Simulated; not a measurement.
MnPt: several calculations on one system

Part 1: Relaxation

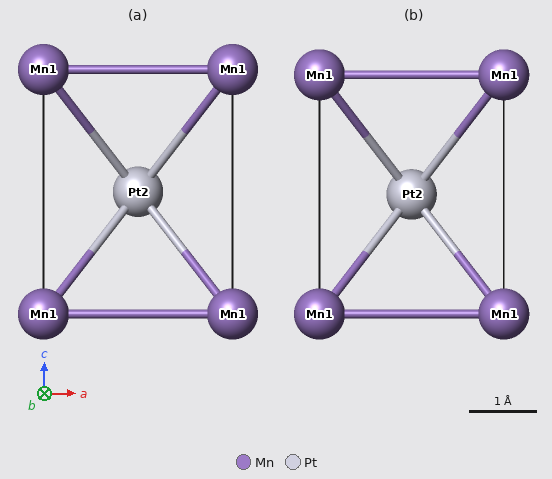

The structure of a crystal of MnPt (set up in P4/mmm) (coarse preliminary run) before (left) and after (right) a relaxation, at one scale.

The picture is a ball-and-stick view of the cell of the calculation, seen along the b axis.

The calculation used DFT LDA, scalar-relativistic, plane waves, PAW. (plane-wave cutoff 420 eV; k-point mesh 8 × 8 × 6; occupations gaussian; smearing width 0.1 eV; collinear spin; cell and atoms relaxed; force threshold 0.05 eV/Å; at most 80 steps)

**Summarise the run.**

The energy falls by 37.1 meV per atom in 2 accepted moves (3 points after the start). All forces vanish by symmetry, so only the cell relaxes. The pressure goes from −10.90 to −0.11 GPa. At 1 point the geometry stayed and the basis and grid were re-selected for the new cell (energy shift of 0.3 meV per atom at most each time). No atom moves by more than 0.005 Å relative to the cell. The drawn cell changes as follows: a = b 2.830 → 2.759 Å (−2.5 %), c 3.660 → 3.580 Å (−2.2 %); the volume changes by −7.0 %. Among the contacts that change: Mn1–Mn1 2.830 → 2.759 Å, Pt2–Pt2 2.830 → 2.759 Å, Mn1–Pt2 2.712 → 2.648 Å. The space group stays P4/mmm (No. 123).

Part 2: Relaxation

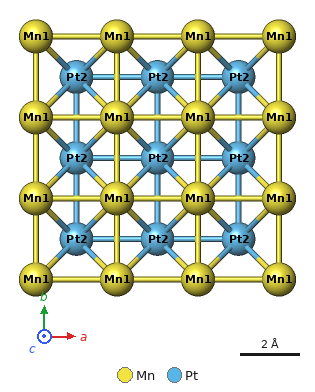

This is the input geometry for a relaxation of solid MnPt (set up in P4/mmm). Style: ball-and-stick. Shown: the cell of the calculation, repeated 3 × 3 × 1 with one cell outlined, along the c axis.

Case: cell and atoms relaxed tightly for response.

All numbers below come from an electronic-structure code, DFT LDA, scalar-relativistic, plane waves, PAW.

The input:
```yaml
crystal:
  lattice:
    - [2.7568045821, 0.0, 0.0]
    - [0.0, 2.7568045821, 0.0]
    - [0.0, 0.0, 3.5728419331]
  atoms:
    - { symbol: Mn, position: [0.0, 0.0, 0.0], spin: 3.52 }
    - { symbol: Pt, position: [0.5, 0.5, 0.5], spin: 0.33 }
basis:
  ecutwfc: 420
kpoints:
  mp_grid: { grid: [16, 16, 12] }
hamiltonian:
  xc: lda
scf:
  occupations: { method: gaussian, width: 0.2 }
output:
  forces: true
  stress: true
  eigenvalues: true
  populations: true
magnetization:
  spin_polarized: true
relax:
  adjacent_minimum: "off"
  f_tol: 0.001
  max_steps: 60
  cell: { stress_tol: 0.01 }
```

Launched with:
```bash
dft run input.yaml --threads 1 --pin off --max-ram 3072MiB --backend cpu --events-out ev --progress --plain --runs-dir out
```

Where does the relaxation end?

No atom moves by more than 0.005 Å relative to the cell. The volume changes by −5.6 %, with a = b 2.757 → 2.638 Å (−4.3 %), c 3.573 → 3.683 Å (+3.1 %). Among the contacts that change: Mn1–Mn1 2.757 → 2.638 Å, Pt2–Pt2 2.757 → 2.638 Å, Mn1–Pt2 2.644 → 2.621 Å. The space group stays P4/mmm (No. 123). After 7 accepted moves (10 points after the start) the energy has fallen by 20.5 meV per atom. All forces vanish by symmetry, so only the cell relaxes. The pressure goes from −0.56 to 0.00 GPa. The line search rejected the trial step at point 4 of the run, counted from 0. At 2 points the geometry stayed and the basis and grid were re-selected for the new cell (energy shift of 0.2 meV per atom at most each time). The run took 2.5 min on 1 thread of Intel(R) Xeon(R) 6975P-C (Granite Rapids) (shared host), peak memory 0.65 GiB.

After the run, drawn alike:

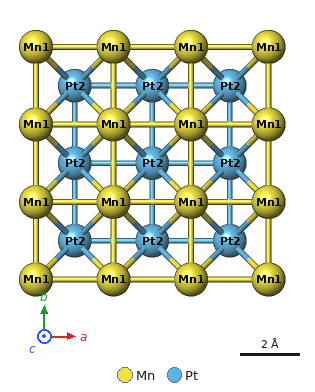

Part 3: A change

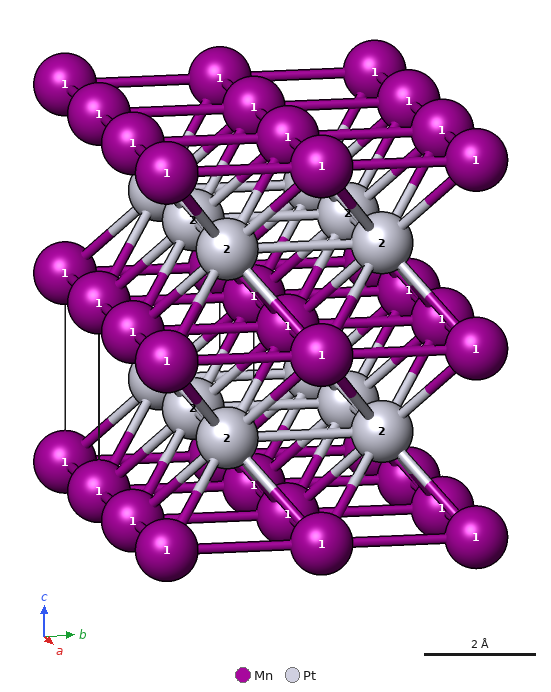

Reference structure: a crystal of MnPt (set up in P4/mmm). Style: ball-and-stick. Shown: the cell of the calculation, repeated 3 × 2 × 2 with one cell outlined, slightly off an axis.

The calculation used an electronic-structure code, DFT PBEsol, scalar-relativistic, plane waves, PAW. Settings: plane-wave cutoff 420 eV; k-point mesh 14 × 14 × 12; occupations gaussian; smearing width 0.1 eV; collinear spin.

Now this is done to it. The volume is changed by +6.0 %. The cell's shape and the atoms are relaxed at that volume.

> Predict the response.

It costs 25.5 meV per atom. The pressure goes from 0.0 to −9.4 GPa. The absolute magnetisation per cell goes from 4.36 to 4.47 μB (net moment 4.31 and 4.41 μB). The volume changes by +6.0 %, with a = b 2.876 → 2.943 Å (+2.3 %), c 3.488 → 3.530 Å (+1.2 %). The atoms keep their places relative to the cell (all moves are under 0.005 Å). Among the bonded contacts that change: Mn–Mn 2.876 → 2.943 Å, Pt–Pt 2.876 → 2.943 Å, Mn–Pt 2.679 → 2.729 Å. The space group stays P4/mmm (No. 123).

Drawn alike, the variant:

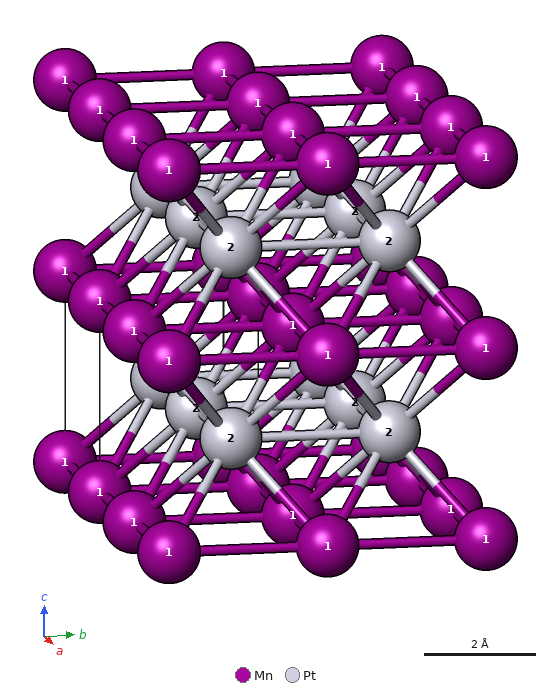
